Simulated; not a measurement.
**What a change does: single-point calculation on Ir**

System: Ir (Fm-3m, 3 atoms in the cell).
Method of the first run: DFT PBEsol, scalar-relativistic, plane waves, PAW, no spin polarisation.

The structure derives from an entry of the Crystallography Open Database. Text and figures count atoms from 1; the logs count them from 0 in places.

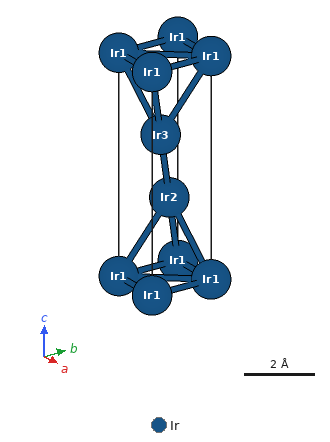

Fig. 1: The structure as given in the input (ball-and-stick view of the cell of the calculation, seen slightly off an axis; atoms are numbered from 1 in the order of the input). Near neighbours in the crystal (not all of them lie inside the picture): Ir has 12 Ir at 2.71 Å.

**Input file, the first run**
```yaml
crystal:
  lattice:
    - [2.7084020135, 0.0, 0.0]
    - [-1.3542010067, 2.3455449473, 0.0]
    - [0.0, 0.0, 6.6342029513]
  atoms:
    - { symbol: Ir, position: [0.0, 0.0, 0.0] }
    - { symbol: Ir, position: [0.3333333333, 0.6666666667, 0.3333333333] }
    - { symbol: Ir, position: [0.6666666667, 0.3333333333, 0.6666666667] }
basis:
  ecutwfc: 420
kpoints:
  mp_grid: { grid: [12, 12, 8] }
hamiltonian:
  xc: pbesol
scf:
  occupations: { method: gaussian, width: 0.1 }
output:
  forces: true
  stress: true
  eigenvalues: true
```

Launched with:
```bash
dft run input.yaml --threads 2 --pin off --max-ram 5120MiB --backend cpu --events-out ev --progress --plain --runs-dir out
```

Hardware: 2 threads of AMD EPYC (Zen 5), 64 GiB of memory available, shared host.

**Output, shortened to warnings, some set-up lines, iterations and results (the first run)**
```
Basis set: ecut = 420 eV, 845 PW (Γ), exchange–correlation on 40×40×90 points (8 copies of the dense FFT grid, shifted against one another)
Symmetry: 36 space group operations
k-points: 131 of 1152
Initial density: superposition of atomic densities (neutral atoms: chi_scale 0, normalization atom), corrected by the library's trained network
[...]
SCF iter   1: F=—  HF=-35397.138915 eV  |F-HF|=—  |Δ(HF+E_count)|=         —  Δρ=6.26e-3  dr2=7.29e-3  ethr=1.77e-3  ⟨swp⟩=5.1  Hψ=13709  notcnv=0
SCF iter   2: F=—  HF=-35397.139938 eV  |F-HF|=—  |Δ(HF+E_count)|=   1.02e-3  Δρ=3.40e-3  dr2=1.99e-3  ethr=1.43e-5  ⟨swp⟩=2.0  Hψ=6610  notcnv=0  defer=1
SCF iter   3: F=—  HF=-35397.139855 eV  |F-HF|=—  |Δ(HF+E_count)|=   8.30e-5  Δρ=2.56e-4  dr2=9.14e-6  ethr=3.89e-6  ⟨swp⟩=2.0  Hψ=5699  notcnv=0  defer=1
SCF iter   4: F=—  HF=-35397.139825 eV  |F-HF|=—  |Δ(HF+E_count)|=   3.00e-5  Δρ=5.66e-5  dr2=5.28e-7  ethr=1.79e-8  ⟨swp⟩=2.6  Hψ=7225  notcnv=0  defer=1
SCF iter   5: F=-35397.139825 eV  HF=-35397.139825 eV  |F-HF|=1.86e-9  |Δ(HF+E_count)|=   8.26e-8  Δρ=6.58e-6  dr2=7.13e-9  ethr=1.04e-9  ⟨swp⟩=2.2  Hψ=5772  notcnv=0  defer=1
SCF iter   6: F=-35397.139825 eV  HF=-35397.139825 eV  |F-HF|=1.02e-10  |Δ(HF+E_count)|=   2.87e-9  Δρ=1.93e-6  dr2=5.38e-10  ethr=1.40e-11  ⟨swp⟩=2.9  Hψ=12851  notcnv=0
SCF 1 converged in 6 iterations: F = -35397.139825 eV  dr2 = 5.38e-10
SCF converged after 6 iterations
Free energy (F): -35397.139825 eV
Harris-Foulkes:  -35397.139825 eV  (|F-HF|=1.02e-10)
Internal energy: -35397.130404 eV  (E = F + TS)
E sigma→0 (E₀):  -35397.135115 eV
Entropy (-TS):   -0.009420 eV (-3.140 meV/atom)
Fermi energy:    25.876089 eV
--- Per-component energies (eV) ---
  E_band       = -246.657595
  E_kinetic    = 1870.366236
  E_local      = -3173.748961  (includes V_loc(G=0)·N_el)
  E_nonlocal   = 227.346984
  E_hartree    = 1216.320431
  E_xc         = -800.040708
  E_vxc        = -899.807222  (∫ρ·V_xc dr)
  E_paw        = -27266.132749  (= ΣΔE_a)
  E_vpaw       = -703.455305  (= ΣTr[D̂ρ^β])
  E_aug_tail   = 0.000152  (compensation charges beyond the density's cutoff)
  E_ewald      = -7472.037644
  E_core_change = 0.795854  (= ΣΔE_core)
  E_smearing   = -0.009420  (= −TS)
  E_closure    = 0.000000  (closes the sum)
  Σ components = -35397.139825   (vs F -35397.139825, Δ=0.00e0)
--- Forces (eV/Å), atoms counted from 1 ---
  atom   1  Ir    -0.00000000     0.00000000     0.00000000
  atom   2  Ir    -0.00000000     0.00000000     0.00000000
  atom   3  Ir     0.00000000     0.00000000    -0.00000000
  max |Σ_I F_I| component: 2.96e-26 eV/Å
--- Stress (GPa, compression-positive) ---
       -0.398704       0.000000      -0.000000
        0.000000      -0.398704       0.000000
       -0.000000       0.000000       0.094746
  P = ⅓ Tr σ = -0.2342 GPa (-2.342 kbar)
```

The second run used a changed input.

**The two runs side by side**

```csv
quantity,the first run,the second run
outcome,converged,converged
free energy per atom (eV),−11799.0466,−11799.0371
"energy per atom, smearing taken to zero (eV)",−11799.0450,−11799.0349
gap on the mesh (eV),0.00,0.00
pressure (GPa),−0.23,0.02
largest force (eV/Å),0.000,0.000
SCF iterations,6,6
irreducible k-points,131,691
plane waves at Γ,845,845
wall time (shared host),1.3 s,5.8 s
```

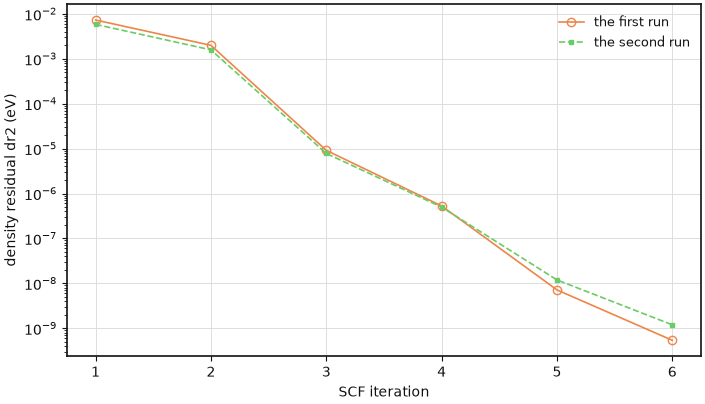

Fig. 2: Convergence of the two runs: density residual dr2 against the SCF iteration. The first run takes 6 iterations in all, and the second run takes 6.

Which change of the input explains these differences?

The change (lines with − go, lines with + come):
```diff
-  mp_grid: { grid: [12, 12, 8] }
+  mp_grid: { grid: [21, 21, 16] }
```

The free energy of the second run is 9.5 meV per atom higher, which measures how much it depends on this numerical setting. The pressure goes from −0.23 to 0.02 GPa. The number of SCF iterations is the same. The irreducible k-points go from 131 to 691.

**Output, shortened to warnings, some set-up lines, iterations and results (the second run)**
```
Basis set: ecut = 420 eV, 845 PW (Γ), exchange–correlation on 40×40×90 points (8 copies of the dense FFT grid, shifted against one another)
Symmetry: 36 space group operations
k-points: 691 of 7056
Initial density: superposition of atomic densities (neutral atoms: chi_scale 0, normalization atom), corrected by the library's trained network
[...]
SCF iter   1: F=—  HF=-35397.109764 eV  |F-HF|=—  |Δ(HF+E_count)|=         —  Δρ=5.64e-3  dr2=5.83e-3  ethr=1.77e-3  ⟨swp⟩=5.0  Hψ=72253  notcnv=0
SCF iter   2: F=—  HF=-35397.111196 eV  |F-HF|=—  |Δ(HF+E_count)|=   1.43e-3  Δρ=3.07e-3  dr2=1.58e-3  ethr=1.14e-5  ⟨swp⟩=2.0  Hψ=35244  notcnv=0
SCF iter   3: F=—  HF=-35397.111265 eV  |F-HF|=—  |Δ(HF+E_count)|=   6.93e-5  Δρ=2.34e-4  dr2=7.79e-6  ethr=3.10e-6  ⟨swp⟩=2.0  Hψ=30111  notcnv=0
SCF iter   4: F=—  HF=-35397.111233 eV  |F-HF|=—  |Δ(HF+E_count)|=   3.24e-5  Δρ=5.51e-5  dr2=4.97e-7  ethr=1.53e-8  ⟨swp⟩=2.5  Hψ=37697  notcnv=0
SCF iter   5: F=-35397.111233 eV  HF=-35397.111233 eV  |F-HF|=2.62e-10  |Δ(HF+E_count)|=   1.09e-7  Δρ=7.28e-6  dr2=1.19e-8  ethr=9.75e-10  ⟨swp⟩=2.2  Hψ=30323  notcnv=0
SCF iter   6: F=-35397.111233 eV  HF=-35397.111233 eV  |F-HF|=3.20e-10  |Δ(HF+E_count)|=   1.27e-9  Δρ=2.60e-6  dr2=1.19e-9  ethr=2.33e-11  ⟨swp⟩=3.5  Hψ=65589  notcnv=0
SCF 1 converged in 6 iterations: F = -35397.111233 eV  dr2 = 1.19e-9
SCF converged after 6 iterations
Free energy (F): -35397.111233 eV
Harris-Foulkes:  -35397.111233 eV  (|F-HF|=3.20e-10)
Internal energy: -35397.097970 eV  (E = F + TS)
E sigma→0 (E₀):  -35397.104602 eV
Entropy (-TS):   -0.013263 eV (-4.421 meV/atom)
Fermi energy:    25.885465 eV
--- Per-component energies (eV) ---
  E_band       = -246.415241
  E_kinetic    = 1870.513145
  E_local      = -3174.115473  (includes V_loc(G=0)·N_el)
  E_nonlocal   = 227.423097
  E_hartree    = 1216.546183
  E_xc         = -800.051121
  E_vxc        = -899.820382  (∫ρ·V_xc dr)
  E_paw        = -27266.172163  (= ΣΔE_a)
  E_vpaw       = -703.507731  (= ΣTr[D̂ρ^β])
  E_aug_tail   = 0.000152  (compensation charges beyond the density's cutoff)
  E_ewald      = -7472.037644
  E_core_change = 0.795854  (= ΣΔE_core)
  E_smearing   = -0.013263  (= −TS)
  E_closure    = 0.000000  (closes the sum)
  Σ components = -35397.111233   (vs F -35397.111233, Δ=0.00e0)
--- Forces (eV/Å), atoms counted from 1 ---
  atom   1  Ir     0.00000000     0.00000000     0.00000000
  atom   2  Ir     0.00000000    -0.00000000     0.00000000
  atom   3  Ir    -0.00000000    -0.00000000    -0.00000000
  max |Σ_I F_I| component: 1.26e-26 eV/Å
--- Stress (GPa, compression-positive) ---
       -0.014391       0.000000      -0.000000
        0.000000      -0.014391       0.000000
       -0.000000      -0.000000       0.084162
  P = ⅓ Tr σ = 0.0185 GPa (0.185 kbar)
```

For both runs: Spin–orbit coupling is left out, which matters for Ir.
